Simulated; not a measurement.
Single-point calculation of ZrO₂

System: ZrO₂ (P4₂/nmc, 12 atoms in the cell).
Method: DFT PBE, scalar-relativistic, plane waves, PAW, no spin polarisation.

The structure derives from an entry of the Crystallography Open Database. It belongs to a series of runs on one base structure; here: the relaxed cell repeated 2 times. Figures and captions count atoms from 1; the log counts them from 0 in places.

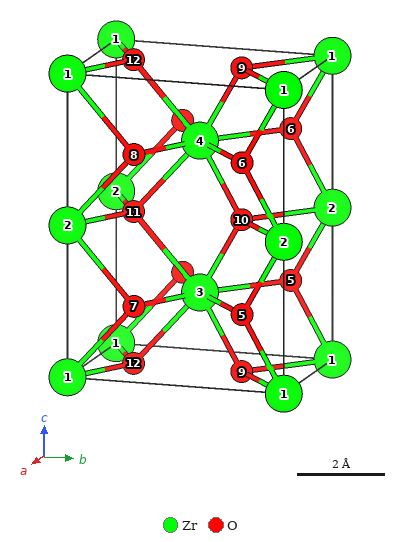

Fig. 1: The input geometry (ball-and-stick view of the cell of the calculation, seen slightly off an axis; atoms are numbered from 1 in the order of the input). An atom can appear more than once, as a periodic image.

**Results in brief**

| quantity | value |
| --- | --- |
| outcome | converged |
| space group (tolerance 0.01 Å) | P4₂/nmc (137) |
| electrons treated | 96 |
| free energy | −21295.6937 eV |
| Fermi energy | 12.744 eV |
| gap on the k-point mesh | 4.04 eV |
| pressure | 0.01 GPa |
| largest force (length of the vector) | under 0.001 eV/Å |
| hardware | 2 threads of Arm Neoverse V2, 24 GiB of memory available, shared host |
| wall time | 7 s (CPU time 14 s) |
| peak memory | 0.54 GiB |

**The input**
```yaml
crystal:
  lattice:
    - [-3.6210708598, 0.0, 0.0]
    - [0.0, 0.0, -5.2824584839]
    - [0.0, -7.2421417197, 0.0]
  atoms:
    - { symbol: Zr, position: [1.0, 1.0, 0.0] }
    - { symbol: Zr, position: [1.0, 1.0, 0.5] }
    - { symbol: Zr, position: [0.5, 0.5, 0.25] }
    - { symbol: Zr, position: [0.5, 0.5, 0.75] }
    - { symbol: O, position: [0.0, 0.8072118685, 0.25] }
    - { symbol: O, position: [0.0, 0.8072118685, 0.75] }
    - { symbol: O, position: [1.0, 0.3072118685, 0.25] }
    - { symbol: O, position: [1.0, 0.3072118685, 0.75] }
    - { symbol: O, position: [0.5, 0.6927881315, 0.0] }
    - { symbol: O, position: [0.5, 0.6927881315, 0.5] }
    - { symbol: O, position: [0.5, 0.1927881315, 0.5] }
    - { symbol: O, position: [0.5, 0.1927881315, 1.0] }
basis:
  ecutwfc: 420
kpoints:
  mp_grid: { grid: [6, 4, 4] }
hamiltonian:
  xc: pbe
scf:
  occupations: { method: gaussian, width: 0.05 }
output:
  forces: true
  stress: true
  eigenvalues: true
```

Launched with:
```bash
dft run input.yaml --threads 2 --pin off --max-ram 5120MiB --backend cpu --events-out ev --progress --plain --runs-dir out
```

**Output**
```
Engine: dft, aarch64-unknown-linux-gnu
Pseudopotentials: kind: paw
Pseudopotential: Zr, paw, valence charge 12, recommended cutoff 420 eV (normal), Zr.paw
Pseudopotential: O, paw, valence charge 6, recommended cutoff 420 eV (normal), O.paw
Functional definition: PBE
  parameter kappa = 0.804
  parameter beta = 0.06672455060314922
  exchange = pbe_x(kappa = kappa, mu = beta*pi^2/3)
  correlation = pbe_c(beta = beta)
Crystal: 12 atoms, lattice volume = 138.529 Å³
Basis set: ecut = 420 eV, 2689 PW (Γ), exchange–correlation on 50×72×100 points (8 copies of the dense FFT grid, shifted against one another)
Bands: 60, of which v1, the nominal top of the filled ones, is band 48 counted from 1 (47 counted from 0)
Symmetry: 16 space group operations
Space group: P42/nmc (ITA 137), of the structure as read, at distance tolerance 5.2e-5 Å
k-points: 36 of 96
Non-local potential: Zr, projectors of the file, l = 0: 3, l = 1: 2, l = 2: 2, l = 3: 2
Non-local potential: O, projectors of the file, l = 0: 2, l = 1: 2, l = 2: 1
PAW form: soft (Blöchl's): semilocal exchange-correlation on the pseudo side does not see the compensation charge
PAW one-centre angular grid: Zr, 590 points (default); XC on 64 Gauss nodes
PAW one-centre angular grid: O, 110 points (default); XC on 64 Gauss nodes
Initial density: superposition of atomic densities (neutral atoms: chi_scale 0, normalization atom), corrected by the library's trained network
Initial wavefunctions: pseudopotential atomic-orbital guess
Functional: x = pbe(κ = 0.804, μ = 0.2195149727645171), c = pbe(β = 0.06672455060314922)
SCF iter   1: F=—  HF=-21295.693795 eV  |F-HF|=—  |Δ(HF+E_count)|=         —  Δρ=3.09e-3  dr2=3.02e-3  ethr=1.77e-3  ⟨swp⟩=5.8  Hψ=8350  notcnv=0
preconditioner: auto → Resta (q_TF=auto, 2.567 Å⁻¹)  ε∞=4.2  [insulator: Δε(μ)=4.048 eV  Ē_g=16.644 eV  σ=0.050 eV  W_gap=1.00  n_scr=42 (ndim 8)  ℏωp=29.6 eV  f_vac=0.019  D(μ)=0.00/eV (n_scr^D=0)  ε∞_Penn≈4.2]
SCF iter   2: F=—  HF=-21295.693419 eV  |F-HF|=—  |Δ(HF+E_count)|=   3.75e-4  Δρ=1.60e-3  dr2=8.54e-4  ethr=3.15e-6  ⟨swp⟩=2.0  Hψ=4172  notcnv=0  defer=7
SCF iter   3: F=—  HF=-21295.693981 eV  |F-HF|=—  |Δ(HF+E_count)|=   5.62e-4  Δρ=2.46e-4  dr2=5.11e-5  ethr=8.90e-7  ⟨swp⟩=2.3  Hψ=3333  notcnv=0
automatic band count: iteration 3 solves 56 bands in place of 60: the levels show a gap, and the empty bands left out lie too high to hold charge; the band table lists the bands solved (type scf.n_extra_bands for more)
SCF iter   4: F=—  HF=-21295.693742 eV  |F-HF|=—  |Δ(HF+E_count)|=   2.39e-4  Δρ=8.76e-5  dr2=7.96e-6  ethr=5.33e-8  ⟨swp⟩=2.0  Hψ=3166  notcnv=0
SCF iter   5: F=—  HF=-21295.693746 eV  |F-HF|=—  |Δ(HF+E_count)|=   3.56e-6  Δρ=2.25e-5  dr2=5.29e-7  ethr=8.29e-9  ⟨swp⟩=2.0  Hψ=3036  notcnv=0
SCF iter   6: F=-21295.693747 eV  HF=-21295.693746 eV  |F-HF|=6.38e-8  |Δ(HF+E_count)|=   5.91e-7  Δρ=8.36e-6  dr2=6.76e-8  ethr=1.04e-10  ⟨swp⟩=5.6  Hψ=8202  notcnv=0
SCF 1 converged in 6 iterations: F = -21295.693747 eV  dr2 = 6.76e-8
  greatest PAW one-centre occupation: 0.995 electrons in one spin orbital (limit 2), on the Zr atom at site 3 (counted from 0), in its partial waves of l = 0
```

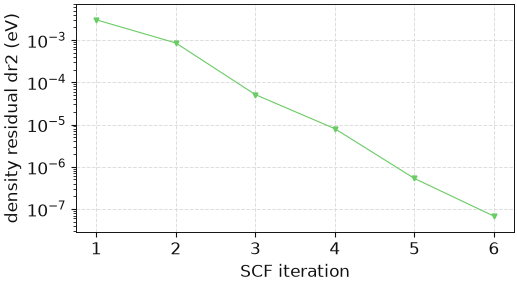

Fig. 2: Convergence of the self-consistent field: density residual dr2 against the SCF iteration. The residual falls at every step.

```
SCF converged after 6 iterations
Free energy (F): -21295.693747 eV
Harris-Foulkes:  -21295.693746 eV  (|F-HF|=6.38e-8)
Internal energy: -21295.693747 eV  (E = F + TS)
E sigma→0 (E₀):  -21295.693747 eV
Fermi energy:    12.743969 eV
--- Per-component energies (eV) ---
  E_band       = -325.544705
  E_kinetic    = 2744.739996
  E_local      = -4784.152176  (includes V_loc(G=0)·N_el)
  E_nonlocal   = 686.017302
  E_hartree    = 1578.107324
  E_xc         = -1245.878106
  E_vxc        = -1528.588076  (∫ρ·V_xc dr)
  E_paw        = -13075.328711  (= ΣΔE_a)
  E_vpaw       = -599.802069  (= ΣTr[D̂ρ^β])
  E_aug_tail   = 0.020080  (compensation charges beyond the density's cutoff)
  E_ewald      = -7199.219455
  E_smearing   = -0.000000  (= −TS)
  E_closure    = -0.000000  (closes the sum)
  Σ components = -21295.693747   (vs F -21295.693747, Δ=0.00e0)
--- Forces (eV/Å), atoms counted from 1 ---
  atom   1  Zr    -0.00000000     0.00000000     0.00000395
  atom   2  Zr     0.00000000     0.00000000     0.00000395
  atom   3  Zr     0.00000000     0.00000000    -0.00000395
  atom   4  Zr     0.00000000     0.00000000    -0.00000395
  atom   5  O      0.00000000     0.00000000    -0.00011067
  atom   6  O      0.00000000     0.00000000    -0.00011067
  atom   7  O      0.00000000     0.00000000    -0.00015442
  atom   8  O      0.00000000     0.00000000    -0.00015442
  atom   9  O      0.00000000     0.00000000     0.00011067
  atom  10  O      0.00000000     0.00000000     0.00011067
  atom  11  O      0.00000000     0.00000000     0.00015442
  atom  12  O     -0.00000000     0.00000000     0.00015442
  max |Σ_I F_I| component: 1.13e-17 eV/Å
--- Stress (GPa, compression-positive) ---
       -0.000144       0.000000       0.000000
        0.000000      -0.000411       0.000000
        0.000000       0.000000       0.022508
  P = ⅓ Tr σ = 0.0073 GPa (0.073 kbar)
--- Band table (eV; the first three rows and the last of 36) ---
  k-point 0: bands = ["-36.7431", "-36.7051", "-36.7051", "-36.6980", "-15.2361", "-15.1207", "-15.1207", "-14.8678", "-14.8678", "-14.7499", "-14.7499", "-14.6684", "-14.6684", "-14.6664", "-14.6203", "-14.6203", "-6.6848", "-5.5327", "-5.5327", "-5.5160", "-4.9892", "-4.9785", "-4.9785", "-4.6851", "6.0681", "6.2437", "6.4383", "6.4383", "6.6191", "6.6191", "7.8164", "7.8164", "8.0659", "8.0659", "8.4164", "8.4164", "8.7275", "8.7275", "9.3489", "9.3489", "9.3899", "9.3899", "9.8769", "10.5631", "10.6031", "10.6031", "10.6318", "10.6318", "14.7654", "15.1512", "15.1512", "15.2892", "15.8831", "16.0709", "16.0709", "16.1517"]
  k-point 1: bands = ["-36.7391", "-36.7160", "-36.6987", "-36.6974", "-15.2068", "-15.0807", "-15.0725", "-14.9580", "-14.8159", "-14.7697", "-14.7425", "-14.6957", "-14.6910", "-14.6699", "-14.6460", "-14.6228", "-6.5466", "-5.8153", "-5.4587", "-5.3813", "-5.0412", "-5.0065", "-4.9022", "-4.7307", "5.9494", "6.3052", "6.4923", "6.5353", "6.5706", "6.9249", "7.2609", "7.6229", "8.2286", "8.4023", "8.4097", "8.4994", "8.6403", "8.6976", "9.1464", "9.2633", "9.3049", "9.7767", "9.9318", "10.3482", "10.4801", "10.5304", "10.6057", "10.6783", "15.0242", "15.2472", "15.3254", "15.3800", "15.9058", "15.9223", "16.0297", "16.0487"]
  k-point 2: bands = ["-36.7288", "-36.7288", "-36.6969", "-36.6969", "-15.1290", "-15.1290", "-14.9556", "-14.9556", "-14.8530", "-14.8530", "-14.7227", "-14.7227", "-14.7020", "-14.7020", "-14.6309", "-14.6309", "-6.2024", "-6.2024", "-5.3648", "-5.3648", "-5.0397", "-5.0397", "-4.8269", "-4.8269", "6.1179", "6.1179", "6.4474", "6.4474", "6.8180", "6.8180", "7.6133", "7.6133", "8.0031", "8.0031", "8.4158", "8.4158", "8.9128", "8.9128", "9.0517", "9.0517", "9.7405", "9.7405", "9.9535", "9.9535", "10.4336", "10.4336", "10.6694", "10.6694", "15.4196", "15.4196", "15.5316", "15.5316", "15.6828", "15.6828", "15.9697", "15.9697"]
  k-point 35: bands = ["-36.6974", "-36.6974", "-36.6974", "-36.6974", "-15.1735", "-15.1735", "-15.1735", "-15.1735", "-14.9010", "-14.9010", "-14.9010", "-14.9010", "-14.7377", "-14.7377", "-14.7377", "-14.7377", "-5.3843", "-5.3843", "-5.3843", "-5.3843", "-4.8747", "-4.8747", "-4.8747", "-4.8747", "6.8566", "6.8566", "6.8566", "6.8566", "7.4362", "7.4362", "7.4362", "7.4362", "7.8621", "7.8621", "7.8621", "7.8621", "9.3137", "9.3137", "9.3137", "9.3137", "9.6823", "9.6823", "9.6823", "9.6823", "10.0319", "10.0319", "10.0319", "10.0319", "15.5663", "15.5663", "15.5663", "15.5663", "15.9791", "15.9791", "15.9791", "15.9791"]
```

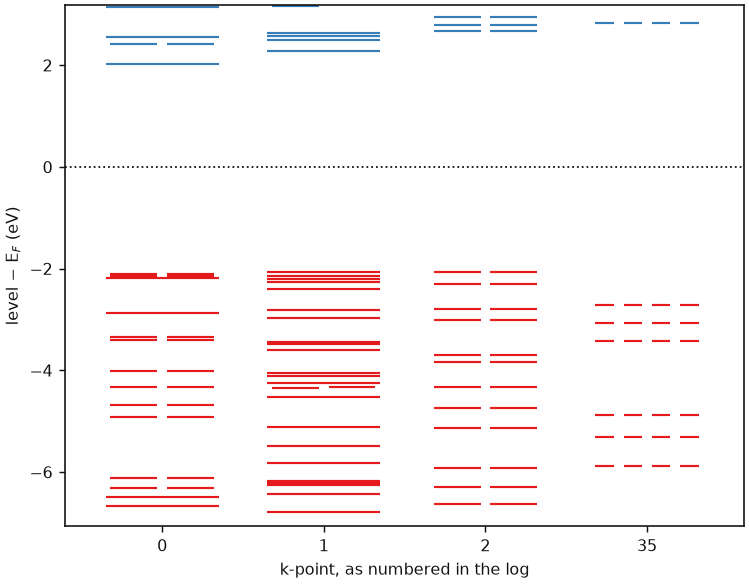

Fig. 3: Kohn–Sham levels near the Fermi level (dotted) at the few k-points that the log prints; levels within 0.02 eV of each other stand side by side. Among these points the highest filled and lowest empty levels are 4.09 eV apart; the gap on the full mesh, 4.04 eV, has an edge at a point that isn't printed.
